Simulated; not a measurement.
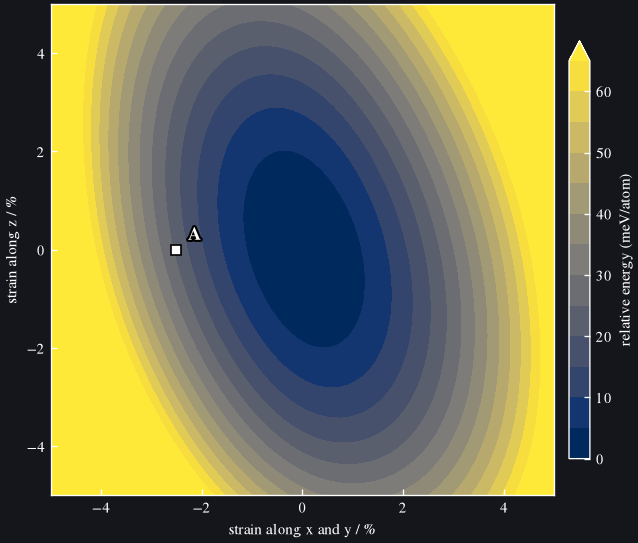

BaTiO3 (R3m, No. 160; 5 atoms in the cell). 
- The cell is strained homogeneously, by one strain along x and y and another along z, with fractional coordinates fixed (x along [1 0 0], z along [0 0 1] of the conventional cell).
- The first coordinate is: strain along x and y; the second: strain along z.
- Grid: 5 × 5 points.
- Energies: meV/atom, counted from the lowest grid point.
- Computed with DFT r2SCAN+U, scalar-relativistic, plane waves, PAW. Settings: cutoff 500 eV, k-mesh 6×6×6, gaussian smearing 0.05 eV, U_eff Ti 4 eV, no spin polarisation.

Drawn: filled contours, one colour for all values above the top of the scale, the point A. Between grid points the surface is interpolated.

Is A at rest? If not, where is it pushed?

A, at strain along x and y = −2.5 %, strain along z = 0.0 %, is not a stationary point. The computed force is 20 meV/atom for each 1 % towards larger values of strain along x and y and 4 meV/atom for each 1 % towards larger values of strain along z.
